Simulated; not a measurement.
# Run report: Al8Sb8SiH6C, single-point calculation (part 1 of 2)

Al8Sb8SiH6C (slab, 24 atoms in the cell), computed with DFT PBE+D3(BJ), scalar-relativistic, plane waves, PAW, no spin polarisation.

The structure derives from an entry of the Crystallography Open Database. It belongs to a series of runs on one base structure; here: the whole at its places in the relaxed adsorbed structure. Figures and captions count atoms from 1; the log counts them from 0 in places.

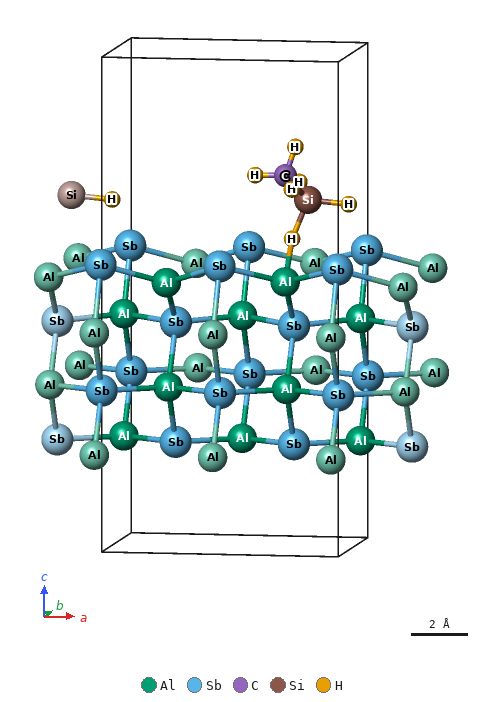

*The structure as given in the input (ball-and-stick view of the cell of the calculation, with the vacuum cut short, seen slightly off an axis; neighbours outside the cell are drawn fainter).*

## Summary

```tsv
quantity	value
outcome	converged
electrons treated	158
free energy	−57160.7531 eV
work function, top face	3.52 eV
work function, bottom face	4.39 eV
Fermi energy	−0.315 eV
gap on the k-point mesh	0.66 eV
work function (upper face)	3.52 eV
largest force (length of the vector)	1.329 eV/Å
hardware	4 threads of Arm Neoverse V2, 24 GiB of memory available, shared host
wall time	28 s (CPU time 85 s)
peak memory	2.6 GiB
```

## The input
```yaml
crystal:
  lattice:
    - [8.6961437644, 0.0, 0.0]
    - [0.0, 6.149102226, 0.0]
    - [0.0, 0.0, 27.2467078233]
  atoms:
    - { symbol: Al, position: [0.5, 0.75, 0.2936134542] }
    - { symbol: Al, position: [0.0, 0.75, 0.2936134542] }
    - { symbol: Sb, position: [0.25, 0.5, 0.2936134542] }
    - { symbol: Sb, position: [0.75, 0.5, 0.2936134542] }
    - { symbol: Al, position: [0.75, 0.25, 0.3734042295] }
    - { symbol: Al, position: [0.25, 0.25, 0.3734042295] }
    - { symbol: Sb, position: [0.5, 0.0, 0.3734042295] }
    - { symbol: Sb, position: [0.0, 0.0, 0.3734042295] }
    - { symbol: Al, position: [-0.0004317202, 0.7546973003, 0.4568895037] }
    - { symbol: Al, position: [0.5004718396, 0.7574140523, 0.4575171243] }
    - { symbol: Sb, position: [0.7495815695, 0.5065700094, 0.4518803091] }
    - { symbol: Sb, position: [0.2504765607, 0.5060526024, 0.4533827857] }
    - { symbol: Al, position: [0.2513509426, 0.1769139553, 0.5148033977] }
    - { symbol: Al, position: [0.7508934512, 0.1969613134, 0.5184585143] }
    - { symbol: Sb, position: [-0.0002498352, -0.0324235214, 0.5424359797] }
    - { symbol: Sb, position: [0.5021627373, -0.0308548247, 0.5434971049] }
    - { symbol: C, position: [0.7507210901, 0.2096240734, 0.6604200732] }
    - { symbol: Si, position: [0.8169541279, 0.4445960247, 0.6223427076] }
    - { symbol: H, position: [0.790153275, 0.2289085152, 0.6984993585] }
    - { symbol: H, position: [0.7969017303, 0.0561763856, 0.6460068642] }
    - { symbol: H, position: [0.6246951438, 0.1988359662, 0.6604148721] }
    - { symbol: H, position: [0.7537218904, 0.6557285153, 0.6403836296] }
    - { symbol: H, position: [0.7515458762, 0.4245084302, 0.5703518125] }
    - { symbol: H, position: [0.9871336995, 0.4563727309, 0.6171889771] }
basis:
  ecutwfc: 420
kpoints:
  mp_grid: { grid: [2, 3, 1] }
hamiltonian:
  xc: pbe
  dispersion: d3bj
scf:
  occupations: { method: gaussian, width: 0.05 }
output:
  forces: true
  eigenvalues: true
  write_density: true
  volumetric_format: npy
efield:
  axis: 3
  dipole_correction: true
  ramp_width: 0.04
```

Launch command:
```bash
dft run input.yaml --threads 4 --pin off --max-ram 10240MiB --backend cpu --events-out ev --progress --plain --runs-dir out
```

## Output
```
Engine: dft, aarch64-unknown-linux-gnu
Pseudopotentials: kind: paw
Pseudopotential: Al, paw, valence charge 3, recommended cutoff 420 eV (normal), Al.paw
Pseudopotential: Sb, paw, valence charge 15, recommended cutoff 420 eV (normal), Sb.paw
Pseudopotential: C, paw, valence charge 4, recommended cutoff 420 eV (normal), C.paw
Pseudopotential: Si, paw, valence charge 4, recommended cutoff 420 eV (normal), Si.paw
Pseudopotential: H, paw, valence charge 1, recommended cutoff 420 eV (normal), H.paw
Functional definition: PBE
  parameter kappa = 0.804
  parameter beta = 0.06672455060314922
  exchange = pbe_x(kappa = kappa, mu = beta*pi^2/3)
  correlation = pbe_c(beta = beta)
Crystal: 24 atoms, lattice volume = 1456.976 Å³
Basis set: ecut = 420 eV, 28439 PW (Γ), exchange–correlation on 120×90×384 points (8 copies of the dense FFT grid, shifted against one another)
Bands: 103, of which v1, the nominal top of the filled ones, is band 79 counted from 1 (78 counted from 0)
Symmetry: 1 space group operations
Space group: P1 (ITA 1), of the structure as read, at distance tolerance 1.1e-4 Å
k-points: 4 of 6 (time reversal used)
Non-local potential: Al, projectors of the file, l = 0: 2, l = 1: 2, l = 2: 1
Non-local potential: Sb, projectors of the file, l = 0: 2, l = 1: 2, l = 2: 2, l = 3: 2
Non-local potential: C, projectors of the file, l = 0: 2, l = 1: 2, l = 2: 1
Non-local potential: Si, projectors of the file, l = 0: 2, l = 1: 2, l = 2: 2
Non-local potential: H, projectors of the file, l = 0: 2, l = 1: 1
PAW form: soft (Blöchl's): semilocal exchange-correlation on the pseudo side does not see the compensation charge
PAW one-centre angular grid: Al, 110 points (default); XC on 64 Gauss nodes
PAW one-centre angular grid: Sb, 590 points (default); XC on 64 Gauss nodes
PAW one-centre angular grid: C, 110 points (default); XC on 64 Gauss nodes
PAW one-centre angular grid: Si, 110 points (default); XC on 64 Gauss nodes
PAW one-centre angular grid: H, 110 points (default); XC on 64 Gauss nodes
Initial density: superposition of atomic densities (neutral atoms: chi_scale 0, normalization atom), corrected by the library's trained network
Initial wavefunctions: pseudopotential atomic-orbital guess
Functional: x = pbe(κ = 0.804, μ = 0.2195149727645171), c = pbe(β = 0.06672455060314922)
SCF iter   1: F=—  HF=-57160.798593 eV  |F-HF|=—  |Δ(HF+E_count)|=         —  Δρ=1.83e-3  dr2=2.13e-1  ethr=1.77e-3  p=0.129 e·Å  D=1.60e-2 V/Å  ΔV_dip=-0.44 eV  dr2_dipole=9.70e-5  V_vac-E_F(+/−)=4.09/4.53 eV  ⟨swp⟩=8.0  Hψ=1866  notcnv=0  defer=30
efield: sawtooth ramp at fractional position 0.9761 (placed from the atoms, in the widest stretch of the axis that holds none; the zero of the levels goes with the place), width 0.0400; the density the first Hamiltonian is built on has a dipole p = 0.129 e·Å; the dipole correction subtracts the counter field D = 1.60e-2 V/Å, which shifts the + side's vacuum level by -0.44 eV against the − side's; the planar-averaged density in the ramp window peaks in size at 1.1e-5 e/Å³
preconditioner: auto → Resta (q_TF=auto, 1.884 Å⁻¹)  ε∞=2.3  [insulator: Δε(μ)=0.765 eV  Ē_g=7.477 eV  σ=0.050 eV  W_gap=1.00  n_scr=166 (ndim 8)  ℏωp=8.5 eV  f_vac=0.569  D(μ)=0.00/eV (n_scr^D=0)  ε∞_Penn≈2.3  vacuum switching on, ρ_ref=4.1e-3 e/Å³]
SCF iter   2: F=—  HF=-57160.753485 eV  |F-HF|=—  |Δ(HF+E_count)|=   4.51e-2  Δρ=8.16e-4  dr2=3.38e-2  ethr=1.35e-4  p=0.170 e·Å  D=2.12e-2 V/Å  ΔV_dip=-0.58 eV  dr2_dipole=1.10e-2  V_vac-E_F(+/−)=3.85/4.42 eV  ⟨swp⟩=3.0  Hψ=618  notcnv=0  defer=77
SCF iter   3: F=—  HF=-57160.759273 eV  |F-HF|=—  |Δ(HF+E_count)|=   5.79e-3  Δρ=6.37e-4  dr2=8.35e-2  ethr=2.14e-5  p=0.285 e·Å  D=3.54e-2 V/Å  ΔV_dip=-0.96 eV  dr2_dipole=2.87e-2  V_vac-E_F(+/−)=3.51/4.47 eV  ⟨swp⟩=2.0  Hψ=450  notcnv=0  defer=77  recentre
SCF iter   4: F=—  HF=-57160.752249 eV  |F-HF|=—  |Δ(HF+E_count)|=   7.02e-3  Δρ=3.01e-4  dr2=6.42e-3  ethr=2.14e-5  p=0.227 e·Å  D=2.82e-2 V/Å  ΔV_dip=-0.77 eV  dr2_dipole=2.52e-3  V_vac-E_F(+/−)=3.63/4.40 eV  ⟨swp⟩=1.8  Hψ=487  notcnv=0  defer=76
SCF iter   5: F=—  HF=-57160.752789 eV  |F-HF|=—  |Δ(HF+E_count)|=   5.40e-4  Δρ=1.24e-4  dr2=3.90e-4  ethr=4.06e-6  p=0.255 e·Å  D=3.17e-2 V/Å  ΔV_dip=-0.86 eV  dr2_dipole=1.37e-6  V_vac-E_F(+/−)=3.53/4.39 eV  ⟨swp⟩=2.0  Hψ=406  notcnv=0  defer=76
SCF iter   6: F=—  HF=-57160.752915 eV  |F-HF|=—  |Δ(HF+E_count)|=   1.26e-4  Δρ=4.85e-5  dr2=1.47e-4  ethr=2.47e-7  p=0.256 e·Å  D=3.17e-2 V/Å  ΔV_dip=-0.86 eV  dr2_dipole=4.75e-8  V_vac-E_F(+/−)=3.53/4.39 eV  ⟨swp⟩=2.0  Hψ=474  notcnv=0  defer=76
SCF iter   7: F=—  HF=-57160.752934 eV  |F-HF|=—  |Δ(HF+E_count)|=   1.86e-5  Δρ=1.69e-5  dr2=8.39e-6  ethr=9.30e-8  p=0.256 e·Å  D=3.18e-2 V/Å  ΔV_dip=-0.87 eV  dr2_dipole=6.82e-7  V_vac-E_F(+/−)=3.52/4.39 eV  ⟨swp⟩=2.0  Hψ=418  notcnv=0  defer=76
SCF iter   8: F=—  HF=-57160.753089 eV  |F-HF|=—  |Δ(HF+E_count)|=   1.55e-4  Δρ=6.83e-6  dr2=8.97e-7  ethr=5.31e-9  p=0.255 e·Å  D=3.17e-2 V/Å  ΔV_dip=-0.86 eV  dr2_dipole=4.95e-10  V_vac-E_F(+/−)=3.52/4.39 eV  ⟨swp⟩=2.0  Hψ=510  notcnv=0  defer=76
SCF iter   9: F=—  HF=-57160.753091 eV  |F-HF|=—  |Δ(HF+E_count)|=   1.63e-6  Δρ=2.08e-6  dr2=1.34e-7  ethr=5.68e-10  p=0.255 e·Å  D=3.17e-2 V/Å  ΔV_dip=-0.86 eV  dr2_dipole=2.73e-9  V_vac-E_F(+/−)=3.52/4.39 eV  ⟨swp⟩=2.0  Hψ=492  notcnv=0  defer=76
SCF iter  10: F=-57160.753091 eV  HF=-57160.753091 eV  |F-HF|=4.87e-9  |Δ(HF+E_count)|=   1.24e-7  Δρ=6.96e-7  dr2=2.16e-8  ethr=6.33e-11  p=0.255 e·Å  D=3.17e-2 V/Å  ΔV_dip=-0.86 eV  dr2_dipole=1.06e-10  V_vac-E_F(+/−)=3.52/4.39 eV  ⟨swp⟩=18.5  Hψ=2745  notcnv=0
SCF 1 converged in 10 iterations: F = -57160.753091 eV  dr2 = 2.16e-8
  greatest PAW one-centre occupation: 0.995 electrons in one spin orbital (limit 2), on the Sb atom at site 15 (counted from 0), in its partial waves of l = 2
```

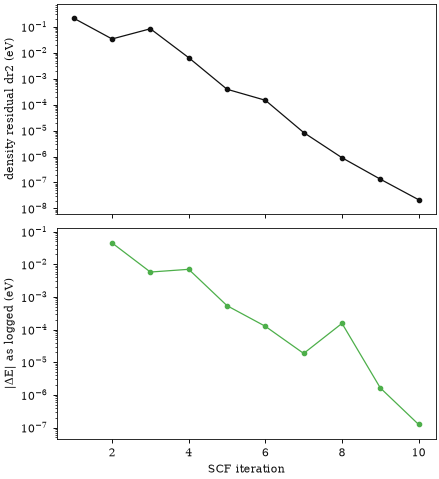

*Convergence of the self-consistent field: density residual dr2 and size of the energy change against the SCF iteration.*

The residual comes down, with one marked jump up, by a factor of about 2.5, at step 3.

```
SCF converged after 10 iterations
Free energy (F): -57160.753091 eV
Harris-Foulkes:  -57160.753091 eV  (|F-HF|=4.87e-9)
Internal energy: -57160.753091 eV  (E = F + TS)
E sigma→0 (E₀):  -57160.753091 eV
Fermi energy:    -0.314712 eV
Dipole field:    D = 0.031697 V/Å  (p = 0.255220 e·Å, saw-weighted, corrected)
Work function:   Φ+ = 3.5219 eV   Φ− = 4.3855 eV
Levels:          The Fermi level and band energies are counted from a zero that moves with the ramp; work functions are not
--- Per-component energies (eV) ---
  E_band       = -2694.657790
  E_kinetic    = 2040.574320
  E_local      = -91904.661682  (includes V_loc(G=0)·N_el)
  E_nonlocal   = 3054.015567
  E_hartree    = 44644.317759
  E_xc         = -1570.372876
  E_vxc        = -1161.108788  (∫ρ·V_xc dr)
  E_paw        = -40969.077100  (= ΣΔE_a)
  E_vpaw       = -4020.481909  (= ΣTr[D̂ρ^β])
  E_aug_tail   = -0.007864  (compensation charges beyond the density's cutoff)
  E_efield     = 0.004045  (sawtooth field / dipole correction)
  E_vefield    = 8.376372  (∫n·V_field dr)
  E_ewald      = 27548.661919
  E_disp       = -4.207180  (pairwise vdW)
  E_smearing   = -0.000000  (= −TS)
  E_closure    = 0.000000  (closes the sum)
  Σ components = -57160.753091   (vs F -57160.753091, Δ=0.00e0)
--- Forces (eV/Å), atoms counted from 1 ---
  atom   1  Al     0.01824202    -0.76895101     1.08358150
  atom   2  Al    -0.01831588    -0.76634825     1.07739809
  atom   3  Sb    -0.00142851     0.14073560    -1.09916372
  atom   4  Sb     0.00160490     0.14495907    -1.13739120
  atom   5  Al    -0.00969476     0.29350417     0.13396629
  atom   6  Al     0.00950664     0.33190386     0.21598105
  atom   7  Sb    -0.00827850     0.30639136    -0.13210646
  atom   8  Sb     0.01123133     0.31381881    -0.14311250
  atom   9  Al     0.00058591    -0.00012010     0.00210556
  atom  10  Al    -0.00053137    -0.00086974    -0.00066502
  atom  11  Sb    -0.00086846     0.00014086    -0.00031439
  atom  12  Sb     0.00099072    -0.00058607     0.00008885
  atom  13  Al    -0.00055599     0.00109903    -0.00163012
  atom  14  Al     0.00031017    -0.00040600     0.00097117
  atom  15  Sb    -0.00124519    -0.00116367     0.00071988
  atom  16  Sb     0.00132283     0.00026423     0.00007742
  atom  17  C     -0.00328202    -0.00152567     0.00576122
  atom  18  Si     0.00512852     0.00013552     0.00770260
  atom  19  H     -0.00412106     0.00093921    -0.01166080
  atom  20  H     -0.00523926     0.00452484     0.00230577
  atom  21  H      0.00970058    -0.00154107     0.00095969
  atom  22  H     -0.00158199     0.00296983    -0.00142076
  atom  23  H     -0.00205681     0.00031921    -0.00260587
  atom  24  H     -0.00143794    -0.00021990    -0.00160774
  max |Σ_I F_I| component: 5.95e-5 eV/Å
--- Band table (eV) ---
```
